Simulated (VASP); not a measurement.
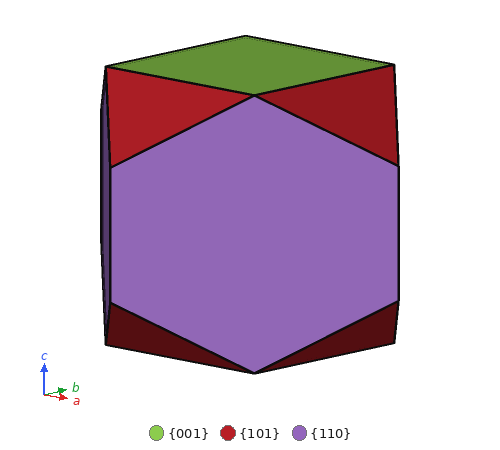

H4IN, space group P4/nmm (No. 129), a = 6.149 Å, b = 6.149 Å, c = 4.414 Å, α = 90.00°, β = 90.00°, γ = 90.00°. Crystal habit computed by the BFDH rule (growth rate of a face proportional to 1/d, systematic absences taken into account). This is a geometric estimate, not an energy calculation. Source: a cell listed in the Materials Project, as set up for an electronic-structure calculation. Forms under 0.4 % of the area are left out.

Question: How many faces does the whole crystal have, by form?

Answer: 14 faces: 4 of {110}, 8 of {101} and 2 of {001}.

Question: List the forms with their spacings and shares.

Answer:
| form | faces | d (Å) | share of area (%) |
| --- | --- | --- | --- |
| {110} | 4 | 4.348 | 56.7 |
| {101} | 8 | 3.586 | 23.9 |
| {001} | 2 | 4.414 | 19.4 |

The PBE single point behind this (12 atoms in its input) needed 88 s of wall time on one MPI rank of Intel Xeon Platinum 8488C (Sapphire Rapids). Launch command: `mpirun -np 1 vasp_std > vasp.out`. The host was shared with other jobs, which can slow a run.
